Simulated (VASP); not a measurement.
## Electronic-structure run of Ge (part 2 of 2)

Ge (2 atoms in the cell); Kohn-Sham DFT of a periodic cell, PBE, VASP PAW PBE potentials, recommended, no spin polarisation (VASP 6.6.1); cutoff 520 eV, 10×10×10 k-mesh, Gaussian smearing of 0.02 eV. The structure derives from an entry of the Crystallography Open Database.

Geometry of the input (Å; fractional positions):
```
-0.0000  2.8792  2.8792
2.8792  -0.0000  2.8792
2.8792  2.8792  -0.0000
Ge 0.0000  0.0000  0.0000
Ge 0.2500  0.2500  0.2500
```

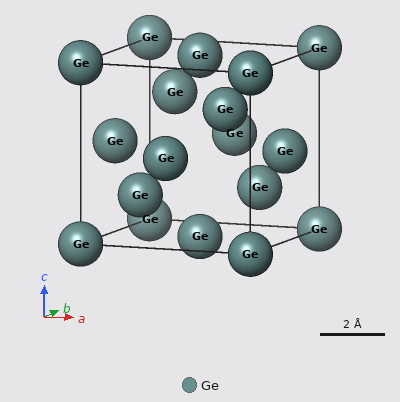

The structure as given in the input (spheres-only view of the cell 4 times as large as that of the calculation, set on its symmetry axes, seen slightly off an axis). An atom can appear more than once, as a periodic image.

## Parts of OUTCAR, continued
```
   k-points           NKPTS =     47   k-points in BZ     NKDIM =     47   number of bands    NBANDS=     21
   number of dos      NEDOS =    301   number of ions     NIONS =      2
   total plane-waves  NPLWV =  27000
   dimension x,y,z NGX =    30 NGY =   30 NGZ =   30
   dimension x,y,z NGXF=    60 NGYF=   60 NGZF=   60
   ions per type =               2
   NGX,Y,Z   is equivalent  to a cutoff of  12.25, 12.25, 12.25 a.u.
   NGXF,Y,Z  is equivalent  to a cutoff of  24.50, 24.50, 24.50 a.u.
 SYSTEM =  Ge
   PREC   = accura    normal or accurate (medium, high low for compatibility)
   ISTART =      0    job   : 0-new  1-cont  2-samecut
   ICHARG =      2    charge: 1-file 2-atom 10-const
   ISPIN  =      1    spin polarized calculation?
   LNONCOLLINEAR =      F non collinear calculations
   LSORBIT =      F    spin-orbit coupling
   LASPH  =      T    aspherical Exc in radial PAW
   ENCUT  =  520.0 eV  38.22 Ry    6.18 a.u.   7.57  7.57  7.57*2*pi/ulx,y,z
   NELM   =     80;   NELMIN=  2; NELMDL= -5     # of ELM steps
   EDIFF  = 0.1E-06   stopping-criterion for ELM
   LREAL  =      F    real-space projection
   EDIFFG = 0.1E-05   stopping-criterion for IOM
   NSW    =      0    number of steps for IOM
   IBRION =     -1    ionic relax: 0-MD 1-quasi-New 2-CG
   NFREE  =      0    steps in history (QN), initial steepest desc. (CG)
   ISIF   =      2    stress and relaxation
   ISYM   =      2    0-nonsym 1-usesym 2-fastsym
   POTIM  = 0.5000    time-step for ionic-motion
   TEBEG  =    0.0;   TEEND  =   0.0 temperature during run
   PSTRESS=    0.0 pullay stress
   NELECT =      28.0000    total number of electrons
   NUPDOWN=      -1.0000    fix difference up-down
   EMIN   =  10.00;   EMAX   =-10.00  energy-range for DOS
   EFERMI =   0.00;   METHOD = LEGACY
   ISMEAR =     0;   SIGMA  =   0.02  broadening in eV -4-tet -1-fermi 0-gaus
   EFERMI_NEDOS =   21; number of points for ismear=-14 and -15
   IALGO  =     68    algorithm
   IMIX   =      4    mixing-type and parameters
     AMIX     =   0.20;   BMIX     =  1.00
     AMIX_MAG =   0.80;   BMIX_MAG =  1.00
  volume/ion in A,a.u.               =      23.87       161.08
  Fermi-wavevector in a.u.,A,eV,Ry     =   1.370377  2.589638 25.550843  1.877934
  Thomas-Fermi vector in A             =   2.496169
   LORBIT       =      0    0 simple, 1 ext, 2 COOP (PROOUT), +10 PAW based schemes
   GGA     = PE    functional components
   LHFCALC =     F    Hartree Fock is set to
   AEXX    =    0.0000 exact exchange contribution
   IVDW    =     0    specifies the selected vdW correction
   LEPSILON=     F    determine dielectric tensor
   LRPA    =     F    only Hartree local field effects (RPA)
 non-spin polarized calculation
 RMM-DIIS sequential band-by-band and
 Gauss-broadening in eV      SIGMA  =   0.02
  energy-cutoff  :      520.00
  volume of cell :       47.74
 maximum number of plane-waves:      1307
   NGX = 15   NGY = 15   NGZ = 15

 number of electron      27.9999980 magnetization

 Free energy of the ion-electron system (eV)
  ---------------------------------------------------
  ext. energy  EPLUGINS =         0.00000000
  ---------------------------------------------------
  free energy    TOTEN  =        -9.03362697 eV

  energy without entropy =       -9.03358450  energy(sigma->0) =       -9.03360573

 E-fermi :   4.4953     XC(G=0):  -9.6755     alpha+bet : -9.8788

 val. band max:        4.4913151025   @ k =   0.0000   0.0000   0.0000
 cond. band min:       4.5199215562   @ k =   0.5000   0.0000   0.0000
 fundamental gap:      0.0286064537
 Fermi energy:         4.4953333908

 k-point     1 :       0.0000    0.0000    0.0000
  band No.  band energies     occupation
      1     -20.2562      2.00000
      2     -20.2562      2.00000
      3     -20.2562      2.00000
      4     -20.2240      2.00000
      5     -20.2240      2.00000
      6     -20.0403      2.00000
      7     -20.0403      2.00000
      8     -20.0403      2.00000
      9     -20.0312      2.00000
     10     -20.0312      2.00000
     11      -7.8884      2.00000
     12       4.0514      2.00000
     13       4.4913      1.22422
     14       4.4913      1.22370
     15       4.4913      1.22369
     16       7.0211      0.00000
     17       7.0211      0.00000
     18       7.0211      0.00000
     19      10.7909      0.00000
     20      13.8331      0.00000
     21      13.8331      0.00000

 k-point     2 :       0.1000    0.0000    0.0000
  band No.  band energies     occupation
      1     -20.2612      2.00000
      2     -20.2612      2.00000
      3     -20.2548      2.00000
      4     -20.2173      2.00000
      5     -20.2173      2.00000
      6     -20.0489      2.00000
      7     -20.0489      2.00000
      8     -20.0420      2.00000
      9     -20.0238      2.00000
     10     -20.0238      2.00000
     11      -7.7724      2.00000
     12       2.5083      2.00000
     13       4.2775      2.00000
     14       4.2775      2.00000
     15       5.2683      0.00000
     16       7.3097      0.00000
     17       7.3097      0.00000
     18       7.5217      0.00000
     19      11.3962      0.00000
     20      13.1704      0.00000
     21      13.1704      0.00000

 k-point     3 :       0.2000    0.0000    0.0000
  band No.  band energies     occupation
      1     -20.2689      2.00000
      2     -20.2689      2.00000
      3     -20.2509      2.00000
      4     -20.2050      2.00000
      5     -20.2050      2.00000
      6     -20.0597      2.00000
      7     -20.0597      2.00000
      8     -20.0464      2.00000
      9     -20.0154      2.00000
     10     -20.0154      2.00000
     11      -7.4316      2.00000
     12       0.6925      2.00000
     13       3.8625      2.00000
     14       3.8625      2.00000
     15       5.1558      0.00000
     16       7.8485      0.00000
     17       7.8486      0.00000
     18       8.9754      0.00000
     19      12.3830      0.00000
     20      12.6863      0.00000
     21      12.6863      0.00000

 k-point     4 :       0.3000    0.0000    0.0000
  band No.  band energies     occupation
      1     -20.2743      2.00000
      2     -20.2743      2.00000
      3     -20.2461      2.00000
      4     -20.1948      2.00000
      5     -20.1948      2.00000
      6     -20.0675      2.00000
      7     -20.0675      2.00000
      8     -20.0520      2.00000
      9     -20.0098      2.00000
     10     -20.0098      2.00000
     11      -6.8963      2.00000
     12      -0.9694      2.00000
     13       3.4898      2.00000
     14       3.4899      2.00000
     15       4.8328      0.00000
     16       8.1777      0.00000
     17       8.1777      0.00000
     18      10.7033      0.00000
     19      12.2750      0.00000
     20      13.0258      0.00000
     21      13.0258      0.00000

 k-point     5 :       0.4000    0.0000    0.0000
  band No.  band energies     occupation
      1     -20.2770      2.00000
      2     -20.2770      2.00000
      3     -20.2420      2.00000
      4     -20.1892      2.00000
      5     -20.1892      2.00000
      6     -20.0714      2.00000
      7     -20.0714      2.00000
      8     -20.0566      2.00000
      9     -20.0068      2.00000
     10     -20.0068      2.00000
     11      -6.2726      2.00000
     12      -2.2910      2.00000
     13       3.2484      2.00000
     14       3.2484      2.00000
     15       4.6008      0.00000
     16       8.2266      0.00000
     17       8.2266      0.00000
     18      11.6608      0.00000
     19      12.8853      0.00000
     20      14.1837      0.00000
     21      14.1837      0.00000

 [... the levels of 18 k-points are left out ...]

 k-point    24 :       0.4000    0.3000    0.0000
  band No.  band energies     occupation
      1     -20.2857      2.00000
      2     -20.2809      2.00000
      3     -20.2413      2.00000
      4     -20.1697      2.00000
      5     -20.1510      2.00000
      6     -20.1318      2.00000
      7     -20.0826      2.00000
      8     -20.0420      2.00000
      9     -20.0025      2.00000
     10     -19.9976      2.00000
     11      -5.9744      2.00000
     12      -2.0197      2.00000
     13       1.6577      2.00000
     14       2.0213      2.00000
     15       5.5332      0.00000
     16       6.6507      0.00000
     17      10.9245      0.00000
     18      11.4671      0.00000
     19      13.7557      0.00000
     20      15.7964      0.00000
     21      16.0147      0.00000

 [... further k-points ...]

------------------------ aborting loop because EDIFF is reached ----------------------------------------

  FORCE on cell =-STRESS in cart. coord.  units (eV):
  Direction    XX          YY          ZZ          XY          YZ          ZX
  --------------------------------------------------------------------------------------
  -------------------------------------------------------------------------------------
  Total        0.0087205      0.0087205      0.0087205      0.0000000      0.0000000      0.0000000
  in kB        0.2926784      0.2926784      0.2926784      0.0000000      0.0000000      0.0000000
  external PRESSURE =       0.2926784 kB  Pullay stress =       0.0000000 kB

 VOLUME and BASIS-vectors are now :
 -----------------------------------------------------------------------------
  energy-cutoff  :      520.00
  volume of cell :       47.74
      direct lattice vectors                 reciprocal lattice vectors
     0.000000000  2.879236552  2.879236552    -0.173657145  0.173657145  0.173657145
     2.879236552  0.000000000  2.879236552     0.173657145 -0.173657145  0.173657145
     2.879236552  2.879236552  0.000000000     0.173657145  0.173657145 -0.173657145

 POSITION                                       TOTAL-FORCE (eV/Angst)
 -----------------------------------------------------------------------------------
      0.00000      0.00000      0.00000        -0.000000     -0.000000      0.000000
      1.43962      1.43962      1.43962         0.000000      0.000000     -0.000000
 -----------------------------------------------------------------------------------
    total drift:                                0.000000     -0.000000      0.000000

  FREE ENERGIE OF THE ION-ELECTRON SYSTEM (eV)
  ---------------------------------------------------
  free  energy   TOTEN  =        -9.0336269656 eV

  energy  without entropy=       -9.0335844992  energy(sigma->0) =       -9.03360573
```

## CONTCAR
```
Ge
   1.00000000000000
     0.0000000000000000    2.8792365518000000    2.8792365518000000
     2.8792365518000000    0.0000000000000000    2.8792365518000000
     2.8792365518000000    2.8792365518000000    0.0000000000000000
  Ge
     2
Direct
     0.0000000000000000    0.0000000000000000    0.0000000000000000
     0.2500000000000000    0.2500000000000000    0.2500000000000000

  0.00000000E+00  0.00000000E+00  0.00000000E+00
  0.00000000E+00  0.00000000E+00  0.00000000E+00
```

## Key numbers

| quantity | value |
| --- | --- |
| outcome | converged |
| space group (tolerance 0.01 Å) | Fd-3m (227) |
| electrons treated | 28 |
| free energy | −9.0336 eV |
| gap on the k-point mesh | none (metallic) |
| gap on the band path | 0.00 eV |
| pressure | 0.03 GPa |
| largest force (length of the vector) | under 0.001 eV/Å |
| wall time | 2.3 min |
| peak memory | 0.18 GiB |

Hardware: one MPI rank of AMD EPYC 7R13 (Zen 3). The host was shared with other jobs.
